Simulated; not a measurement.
LiVS2

```
CELL_PARAMETERS angstrom
3.38030 0.00000 0.00000
-1.69015 2.92743 0.00000
0.00000 0.00000 6.13810
ATOMIC_POSITIONS crystal
Li 0.00000 0.00000 0.50000
V 0.00000 0.00000 0.00000
S 0.33333 0.66667 0.23500
S 0.66667 0.33333 0.76500
```

Space group P-3m1; spin-polarised.

Level of theory: DFT PBE, scalar-relativistic, plane waves, PAW.

**What can the converged valence pseudo-density, electron localisation function and spin density tell about the bonding?**

V–S (2.43 Å): ρ is about 0.45 e/Å³ halfway; the ELF peaks at about 0.85 in the valence shell of S, 0.8 Å from its nucleus, and is about 0.50 at the midpoint.
Li–S (2.54 Å): ρ is about 0.24 e/Å³ halfway; the ELF peaks at about 0.90 in the valence shell of S, 0.9 Å from its nucleus, and is about 0.75 at the midpoint.
The largest spin moments sit on V: +1.5 μB in one cell of 4 atoms: parallel main moments, as the calculation's own cell holds one site of this kind. The cell of the calculation (4 atoms) carries 1.8 μB of net spin moment.

**Does the calculation make it a metal, or give it a gap?**

It has no gap at the Fermi level in this calculation; for some compounds with open d or f shells that is a failure of the functional, or of the magnetic order tried, and not a property.

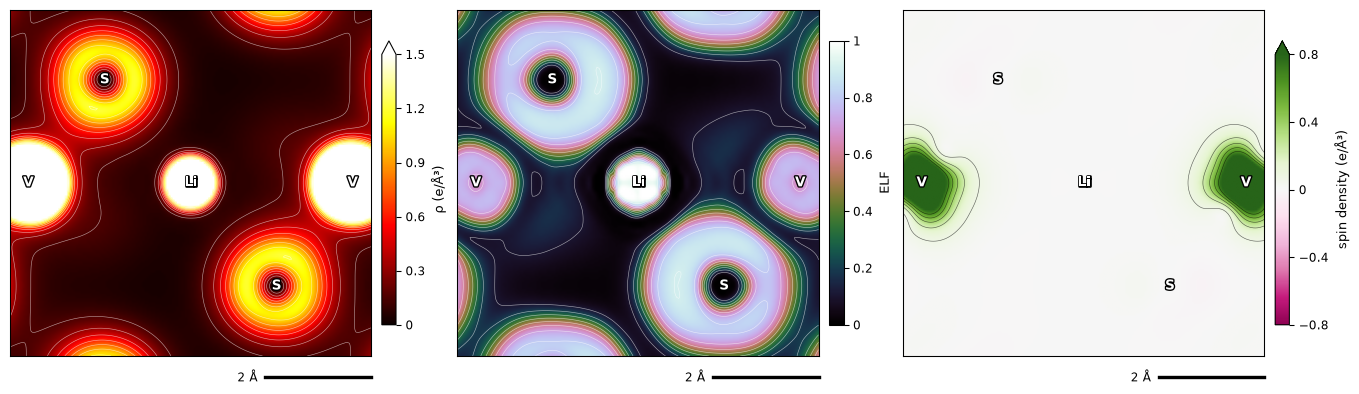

Computed valence pseudo-density, electron localisation function and spin density on the (110) plane of the conventional cell, in this order. 

Core electrons are frozen (PAW), and the valence fields are smoothed inside the atomic spheres.

Cost: a run of the PBE single point behind this (4 atoms in its input) took 30 s of wall time on one thread of Intel Xeon Platinum 8488C (Sapphire Rapids), with a peak memory of 0.55 GiB. Command: `dft run input.yaml --threads 1 --pin off --max-ram 2560MiB --backend cpu --events-out ev --progress --plain --runs-dir out`. The host was shared, and the program was a development build.
